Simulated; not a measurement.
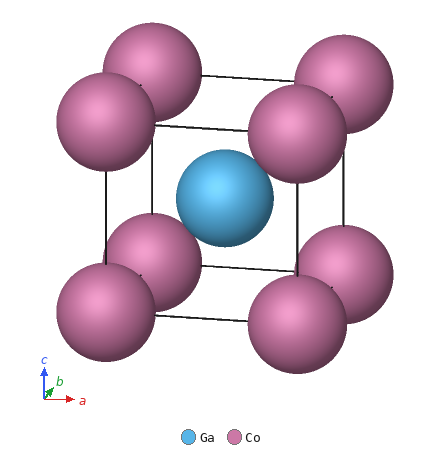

The crystal in a spheres-only representation, seen slightly off an axis. The lines enclose the conventional unit cell; boundary atoms appear with their images.

Size of the cell: a = 2.88 Å, b = 2.88 Å, c = 2.88 Å, α = 90.00°, β = 90.00°, γ = 90.00°.

Question: What is the formula unit?

Answer: GaCo. The cell holds 1 Ga, 1 Co, counting shared atoms by their share.

Question: Identify the space group.

Answer: Pm-3m (No. 221), with Ga on 1b and Co on 1a.

Question: What is the name of this structure type?

Answer: Caesium chloride (CsCl, B2) type.

The starting point was a structure as deposited in the Crystallography Open Database. Earlier steps of the study may have refined or changed the cell and positions. The program was used for an electronic-structure calculation on it.

At this level of theory the cell isn't at rest (stretched, at -14 GPa), so its distances can differ from those at equilibrium, the more so the softer the solid.

The LDA single point behind this (2 atoms in its input) took 1.1 s of wall time on 4 threads of Intel Xeon Platinum 8259CL (Skylake/Cascade Lake), with a peak memory of 0.4 GiB. The host was shared, so the time is rough. The program was a development build.
